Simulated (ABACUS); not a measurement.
## Electronic-structure run, with input and output: MoP (part 2 of 2)

Continued. System: MoP (P-6m2, 2 atoms in the cell). Method: Kohn-Sham DFT of a periodic cell, PBE, PseudoDojo NC SR 0.4.1 PBE standard, no spin polarisation (ABACUS 3.10.1); cutoff 1360.57 eV, 7×7×6 k-mesh, fermi-dirac of 0.05 eV. The structure derives from an entry of the Crystallography Open Database. It belongs to a series of runs on one base structure; here: basis = TZDP.

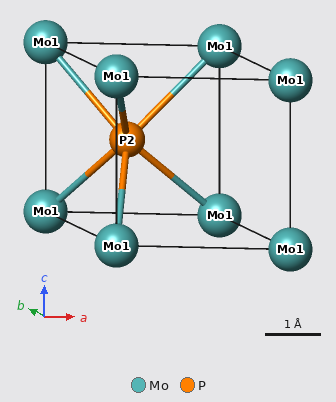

The structure as given in the input (ball-and-stick view of the cell of the calculation, seen at an oblique angle; atoms are numbered from 1 in the order of the input). An atom can appear more than once, as a periodic image.

### Log, continued
```
----------------------------------------------------------
 E_KohnSham     -154.3649310144      -2100.2426331732
 E_Harris       -158.7725909963      -2160.2119237739
 E_Fermi        1.3485323286         18.3477236065
----------------------------------------------------------

 LCAO ALGORITHM --------------- ION=   1  ELEC=   2--------------------------------

 Density error is 0.093639750917
----------------------------------------------------------
     Energy           Rydberg                 eV
----------------------------------------------------------
 E_KohnSham     -154.4228599711      -2101.0307970630
 E_Harris       -150.0739870877      -2041.8613459713
 E_Fermi        1.2055917431         16.4029171680
----------------------------------------------------------

 LCAO ALGORITHM --------------- ION=   1  ELEC=   3--------------------------------

 Density error is 0.0163487129506
----------------------------------------------------------
     Energy           Rydberg                 eV
----------------------------------------------------------
 E_KohnSham     -154.5009596404      -2102.0933975778
 E_Harris       -155.0356622677      -2109.3684000449
 E_Fermi        1.2817836665         17.4395614677
----------------------------------------------------------

 LCAO ALGORITHM --------------- ION=   1  ELEC=   4--------------------------------

 Density error is 0.00248208119061
----------------------------------------------------------
     Energy           Rydberg                 eV
----------------------------------------------------------
 E_KohnSham     -154.5020470601      -2102.1081926820
 E_Harris       -154.3838003433      -2100.4993635632
 E_Fermi        1.2705394269         17.2865757397
----------------------------------------------------------

 LCAO ALGORITHM --------------- ION=   1  ELEC=   5--------------------------------

 Density error is 0.000225784297333
----------------------------------------------------------
     Energy           Rydberg                 eV
----------------------------------------------------------
 E_KohnSham     -154.5020903908      -2102.1087822259
 E_Harris       -154.5083466866      -2102.1939034969
 E_Fermi        1.2726684046         17.3155419674
----------------------------------------------------------

 LCAO ALGORITHM --------------- ION=   1  ELEC=   6--------------------------------

 Density error is 6.86049741062e-05
----------------------------------------------------------
     Energy           Rydberg                 eV
----------------------------------------------------------
 E_KohnSham     -154.5020903934      -2102.1087822613
 E_Harris       -154.5046446664      -2102.1435349289
 E_Fermi        1.2726146626         17.3148107695
----------------------------------------------------------

 LCAO ALGORITHM --------------- ION=   1  ELEC=   7--------------------------------

 Density error is 8.79762568027e-06
----------------------------------------------------------
     Energy           Rydberg                 eV
----------------------------------------------------------
 E_KohnSham     -154.5020904173      -2102.1087825863
 E_Harris       -154.5017007812      -2102.1034813148
 E_Fermi        1.2725678230         17.3141734837
----------------------------------------------------------

 LCAO ALGORITHM --------------- ION=   1  ELEC=   8--------------------------------

 Density error is 1.11457227865e-06
----------------------------------------------------------
     Energy           Rydberg                 eV
----------------------------------------------------------
 E_KohnSham     -154.5020904176      -2102.1087825904
 E_Harris       -154.5021302048      -2102.1093239229
 E_Fermi        1.2725753927         17.3142764753
----------------------------------------------------------

 LCAO ALGORITHM --------------- ION=   1  ELEC=   9--------------------------------

 Density error is 1.13147110556e-07
----------------------------------------------------------
     Energy           Rydberg                 eV
----------------------------------------------------------
 E_KohnSham     -154.5020904176      -2102.1087825900
 E_Harris       -154.5020953339      -2102.1088494804
 E_Fermi        1.2725748152         17.3142686187
----------------------------------------------------------

 LCAO ALGORITHM --------------- ION=   1  ELEC=  10--------------------------------

 Density error is 1.1197250265e-08
----------------------------------------------------------
     Energy           Rydberg                 eV
----------------------------------------------------------
 E_KohnSham     -154.5020904176      -2102.1087825908
 E_KS(sigma->0) -154.5017588977      -2102.1042720310
 E_Harris       -154.5020899268      -2102.1087759131
 E_band         -4.4370305212        -60.3688972880
 E_one_elec     -27.9942764694       -380.8816713707
 E_Hartree      24.8548891369        338.1681154197
 E_xc           -24.9443884666       -339.3858162708
 E_Ewald        -126.4176515787      -1720.0003892494
 E_entropy(-TS) -0.0006630398        -0.0090211195
 E_descf        0.0000000000         0.0000000000
 E_exx          0.0000000000         0.0000000000
 E_Fermi        1.2725747203         17.3142673270
----------------------------------------------------------

 charge density convergence is achieved
 final etot is -2102.1087826 eV
 EFERMI = 17.314267327 eV
The vacuum level is 15.058238651 eV

 STATE ENERGY(eV) AND OCCUPATIONS    NSPIN == 1
 1/32 kpoint (Cartesian) = 0.0000 0.0000 0.0000 (842 pws)
       1       -43.8374     0.00680272
       2       -18.0086     0.00680272
       3       -17.7635     0.00680272
       4       -17.7635     0.00680272
       5        3.46097     0.00680272
       6        13.2071     0.00680272
       7        14.1049     0.00680272
       8        14.1049     0.00680272
       9        16.6880     0.00680270
      10        17.6540    7.61141e-06
      11        17.6540    7.61141e-06
      12        21.5352    1.48044e-39
      13        21.5352    1.48044e-39
      14        22.9862    3.68647e-52
      15        26.3710    1.46786e-81
      16        26.3710    1.46786e-81
      17        26.4633    2.31841e-82
      18        31.0901        0.00000
      19        31.0901        0.00000
      20        35.9646        0.00000

 2/32 kpoint (Cartesian) = -0.044324 0.025591 0.0000 (838 pws)
       1       -43.8313      0.0408163
       2       -18.0000      0.0408163
       3       -17.8291      0.0408163
       4       -17.7785      0.0408163
       5        3.82849      0.0408163
       6        12.8763      0.0408163
       7        13.9495      0.0408163
       8        14.4191      0.0408163
       9        15.3794      0.0408163
      10        17.5130    0.000752178
      11        19.2389    7.83162e-19
      12        20.2624    1.00853e-27
      13        20.8983    3.02090e-33
      14        24.0793    7.08957e-61
      15        25.9195    7.35237e-77
      16        27.5209        0.00000
      17        27.9381        0.00000
      18        29.9213        0.00000
      19        31.6623        0.00000
      20        36.3428        0.00000

 3/32 kpoint (Cartesian) = -0.088649 0.051181 0.0000 (832 pws)
       1       -43.8175      0.0408163
       2       -17.9806      0.0408163
       3       -17.9741      0.0408163
       4       -17.8122      0.0408163
       5        4.80102      0.0408163
       6        11.5851      0.0408163
       7        14.0771      0.0408163
       8        14.1691      0.0408163
       9        15.2140      0.0408163
      10        17.2149      0.0358990
      11        19.0216    6.04619e-17
      12        19.8876    1.81443e-24
      13        21.0142    2.97496e-34
      14        24.3933    1.32744e-63
      15        27.3369        0.00000
      16        28.6542        0.00000
      17        28.8664        0.00000
      18        29.8547        0.00000
      19        33.0744        0.00000
      20        36.5994        0.00000

 4/32 kpoint (Cartesian) = -0.13297 0.076772 0.0000 (833 pws)
       1       -43.8065      0.0408163
       2       -18.0877      0.0408163
       3       -17.9650      0.0408163
       4       -17.8390      0.0408163
       5        5.88368      0.0408163
       6        10.3615      0.0408163
       7        13.5335      0.0408163
       8        13.7477      0.0408163
       9        15.9896      0.0408163
      10        16.9926      0.0407508
      11        19.2223    1.09189e-18
      12        19.5189    2.89605e-21
      13        21.9396    2.72658e-42
      14        23.7551    4.63942e-58
      15        26.0710    3.55555e-78
      16        29.0148        0.00000
      17        31.3591        0.00000
      18        31.4715        0.00000
      19        34.4206        0.00000
      20        35.8408        0.00000

 5/32 kpoint (Cartesian) = -0.044324 0.076772 0.0000 (827 pws)
       1       -43.8214      0.0408163
       2       -17.9859      0.0408163
       3       -17.9251      0.0408163
       4       -17.8122      0.0408163
       5        4.50233      0.0408163
       6        12.0278      0.0408163
       7        14.0821      0.0408163
       8        14.4757      0.0408163
       9        14.8767      0.0408163
      10        17.1631      0.0389248
      11        19.1506    4.58135e-18
      12        20.0520    6.78387e-26
      13        20.7485    6.04593e-32
      14        25.5549    1.08091e-73
      15        25.8442    3.31589e-76
      16        28.4962        0.00000
      17        28.9416        0.00000
      18        29.5188        0.00000
      19        32.6423        0.00000
      20        36.1684        0.00000

 6/32 kpoint (Cartesian) = -0.088649 0.10236 0.0000 (830 pws)
       1       -43.8089      0.0816327
       2       -18.0357      0.0816327
       3       -17.9684      0.0816327
       4       -17.8609      0.0816327
       5        5.57773      0.0816327
       6        10.9382      0.0816327
       7        13.6279      0.0816327
       8        13.7720      0.0816327
       9        15.7713      0.0816327
      10        16.6853      0.0816324
      11        18.4994    4.15267e-12
      12        19.6539    3.89038e-22
      13        22.3008    3.97151e-45
      14        24.7325    3.00331e-66
      15        27.4039        0.00000
      16        28.5589        0.00000
      17        29.1748        0.00000
      18        31.7795        0.00000
      19        33.6565        0.00000
      20        34.5104        0.00000

[... levels at 26 further k points ...]

 correction force for each atom along direction 1 is -0.138661
 correction force for each atom along direction 2 is 0.0682107
 correction force for each atom along direction 3 is -0.0111690
------------------------------------------------------------------------------------------
 TOTAL-FORCE (eV/Angstrom)
------------------------------------------------------------------------------------------
                       Mo1         0.0000000000         0.0000000000         0.0000000000
                        P1         0.0000000000         0.0000000000         0.0000000000
------------------------------------------------------------------------------------------

----------------------------------------------------------------
 TOTAL-STRESS (KBAR)
----------------------------------------------------------------
        36.3210498981         0.0000000000         0.0000000000
         0.0000000000        36.3210498980         0.0000000000
         0.0000000000        -0.0000000000        25.7471729922
----------------------------------------------------------------
 TOTAL-PRESSURE: 32.796424 KBAR

 --------------------------------------------
 !FINAL_ETOT_IS -2102.1087825907929982 eV
 --------------------------------------------
```

This output came from the following input.

### The input
```
INPUT_PARAMETERS
suffix              MoP
calculation         scf
basis_type          lcao
pseudo_dir          ./
orbital_dir         ./
symmetry            1
dft_functional      pbe
ecutwfc             100
pseudo_rcut         7
nspin               1
nbands              20
ks_solver           genelpa
smearing_method     fd
smearing_sigma      0.00367493
scf_thr             1e-07
scf_nmax            100
mixing_type         broyden
mixing_beta         0.7
cal_force           1
cal_stress          1
out_mul             1
out_chg             1
out_pot             2
out_elf             1
```

### File STRU
```
ATOMIC_SPECIES
Mo 95.9500 Mo.upf
P 30.9738 P.upf

NUMERICAL_ORBITAL
Mo_confined-atom_7au_4s3p3d1f.orb
P_confined-atom_7au_3s3p2d1f.orb

LATTICE_CONSTANT
1.8897261246

LATTICE_VECTORS
3.2230000000 0.0000000000 0.0000000000
-1.6115000000 2.7911998764 0.0000000000
0.0000000000 0.0000000000 3.1910000000

ATOMIC_POSITIONS
Direct

Mo
0.0
1
0.0000000000 0.0000000000 0.0000000000 1 1 1

P
0.0
1
0.3333333333 0.6666666667 0.5000000000 1 1 1
```

### File KPT
```
K_POINTS
0
Gamma
7 7 6 0 0 0
```

Launched with:
```bash
OMP_NUM_THREADS=1 mpirun -np 4 abacus > log
```

### Key numbers

| quantity | value |
| --- | --- |
| outcome | converged |
| space group (tolerance 0.01 Å) | P-6m2 (187) |
| electrons treated | 19 |
| free energy | −2102.1088 eV |
| Fermi energy | 17.314 eV |
| gap on the k-point mesh | none (metallic) |
| pressure | 3.28 GPa |
| largest force (length of the vector) | under 0.001 eV/Å |
| hardware | 4 threads of Intel Xeon (Granite Rapids), 128 GiB of memory available, shared host |

### Notes

Points of doubt noted for this run: home made orbitals.
